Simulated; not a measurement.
System: substitution (removed Ga, added Sc) in AlGaP₂.

The given structure:
```xyz
4
Lattice="3.8961 0.0000 0.0000 0.0000 3.8961 0.0000 0.0000 0.0000 5.5020" Properties=species:S:1:pos:R:3 pbc="T T T"
Al    1.9481    1.9481    2.7510
Ga    0.0000    0.0000    0.0000
P     0.0000    1.9481    1.3821
P     1.9481    0.0000    4.1199
```

One of the inputs:
```
crystal:
  lattice:
    - [3.8960751457, 3.8960751457, -5.5019999399]
    - [-3.8960751457, 3.8960751457, 5.5019999399]
    - [3.8960751457, -3.8960751457, 5.5019999399]
  atoms:
    - { symbol: Al, position: [0.5, 0.5001426749, 0.4998573251] }
    - { symbol: Al, position: [0.5, -0.0001426749, 0.0001426749] }
    - { symbol: Al, position: [-0.0002853498, -0.0001426749, 0.4998573251] }
    - { symbol: Al, position: [0.0002853498, 0.5001426749, 0.0001426749] }
    - { symbol: Sc, position: [0.0, 0.0, 0.0], spin: 0.2 }
    - { symbol: Ga, position: [0.0, 0.5, 0.5] }
    - { symbol: Ga, position: [0.5, 0.499287275, -0.000712725] }
    - { symbol: Ga, position: [0.5, 0.000712725, 0.500712725] }
    - { symbol: P, position: [0.7500952799, 0.3759009945, 0.6258057146] }
    - { symbol: P, position: [0.7398684748, 0.8703583667, 0.1304898919], spin: 0.2 }
    - { symbol: P, position: [0.2499047201, 0.8757104347, 0.6258057146] }
    - { symbol: P, position: [0.2601315252, 0.390621417, 0.1304898919], spin: 0.2 }
    - { symbol: P, position: [0.2499047201, 0.3741942854, 0.6240990055] }
    - { symbol: P, position: [0.2601315252, 0.8695101081, 0.1296416333], spin: 0.2 }
    - { symbol: P, position: [0.7398684748, 0.8695101081, 0.609378583], spin: 0.2 }
    - { symbol: P, position: [0.7500952799, 0.3741942854, 0.1242895653] }
  host:
    lattice:
      - [3.8960751457, 0.0, 0.0]
      - [0.0, 3.8960751457, 0.0]
      - [0.0, 0.0, 5.5019999399]
    atoms:
      - { symbol: Al, position: [0.5, 0.5, 0.5] }
      - { symbol: Ga, position: [0.0, 0.0, 0.0] }
      - { symbol: P, position: [0.0, 0.5, 0.2511565535] }
      - { symbol: P, position: [0.5, 0.0, 0.7488434465] }
total_charge: -1
basis:
  ecutwfc: 420
  xc_grid: 2
kpoints:
  mp_grid: { grid: [3, 3, 3], shift: [0.0, 0.0, 0.0] }
hamiltonian:
  xc: pbe
scf:
  occupations: { method: gaussian, width: 0.01 }
output:
  forces: true
  stress: false
  eigenvalues: true
  populations: true
  charged_corrections:
    defect_position: [0.0, 0.0, 0.0]
    epsilon: [[11.5754, 0.0, 0.0], [0.0, 11.5754, 0.0], [0.0, 0.0, 11.6347]]
magnetization:
  spin_polarized: true
relax:
  adjacent_minimum: "off"
  f_tol: 0.025
  max_steps: 45
```

Launched with:
```bash
dft run input.yaml --threads 4 --pin off --max-ram 8192MiB --backend cpu --events-out ev --progress --plain --runs-dir out
```

Computed with an electronic-structure code: charge states of a point defect in a periodic supercell, each relaxed, energies over the elements' standard states with the Fermi level at the host's valence band top, point-charge and potential alignment terms added, no band filling term, levels over that top; plane waves with PAW datasets; energies extrapolated to zero smearing. Level: PBE, allowed.

- host atoms in supercell: 16
- wave cutoff: 420 eV
- k mesh: 3×3×3
- occupations: Gaussian
- smearing width: 0.01 eV
- k shift: (0, 0, 0) (mesh steps)
- start displacement: 0 Å
- defect kind: substitution
- removed element: Ga
- added element: Sc
- defect place: (0, 0, 0) (fraction of the host cell vector)
- host gap: 1.632 eV
- static dielectric xx yy zz: (11.58, 11.58, 11.63)

Predict the formation energy of each charge state against the Fermi level.

Of the charges run, 0 is the lowest at every Fermi level in the gap, so no transition level between them lies inside it. Of the charges run, the lowest is 0 at the valence band top, 0 at mid-gap and 0 at the conduction band bottom, 1.63 eV higher. With the Fermi level at mid-gap the formation energy is −0.5 eV against the elements' standard states.

| charge | formation energy with the Fermi level at the valence band top (eV) |
| --- | --- |
| +1 | 0.01 |
| 0 | −0.45 |
| −1 | 1.39 |

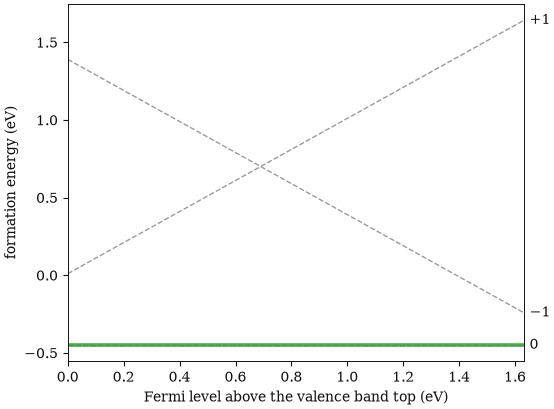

The thick line follows the lowest charge state; the axis spans the host's computed gap.

Limits of the calculation: charged cell in a neutralising background; coarse k mesh; fractional moment from partly filled bands; narrow smearing for a metal; odd k mesh can miss points on the zone edge; potential alignment in doubt; small supercell; starting moments lost; symmetry that the supercell leaves at the site kept.

Wall-clock times with 16 atoms in the input: PBE single point, 5.5 s; PBE relaxation (3 runs), 20 to 42 s each. They ran on 4 threads of Arm Neoverse V1. Each time covers all that its run computed. The machines were shared with other jobs. The program was a development build.
